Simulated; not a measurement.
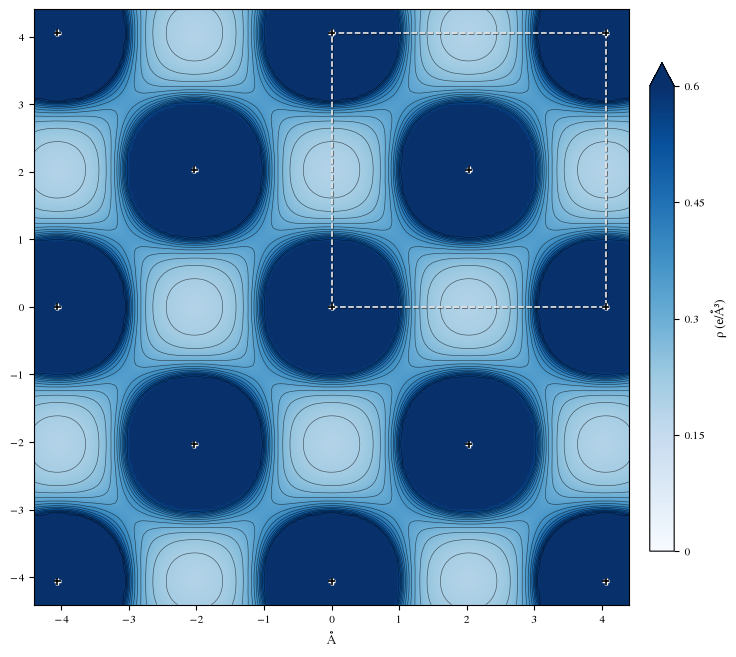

The valence electron density on a plane through atoms (crosses mark nuclei in the plane).

Theory: Kohn-Sham DFT of a periodic cell, PBE, built-in PAW.

Candidates:
A. TiSi, a = 3.80 Å, b = 3.61 Å, c = 4.28 Å, α = 90.00°, β = 90.00°, γ = 90.00°. Space group Amm2; a cell that goes back to a database of computed crystals (as listed there, or changed since), not necessarily the ambient phase.
B. W, a = 4.06 Å, b = 4.06 Å, c = 4.06 Å, α = 90.00°, β = 90.00°, γ = 90.00°. Space group Fm-3m; computed pressure about −5 GPa in this cell.
C. GeSe, a = 5.62 Å, b = 5.62 Å, c = 5.62 Å, α = 90.00°, β = 90.00°, γ = 90.00°. Space group Fm-3m; a cell that goes back to a database of computed crystals (as listed there, or changed since), not necessarily the ambient phase.

Question: Which candidate gave the map?

Answer: Candidate B: W on the (100) plane of the conventional cell, which holds W. W–W (2.87 Å): ρ at the midpoint is about 0.34 e/Å³.

Cost: 3 timed runs behind this (PBE single point) needed 0.56 to 3 s of wall time each, on 2 threads of Arm Neoverse V2. The hosts were shared, so the times are rough. The program was a development build.
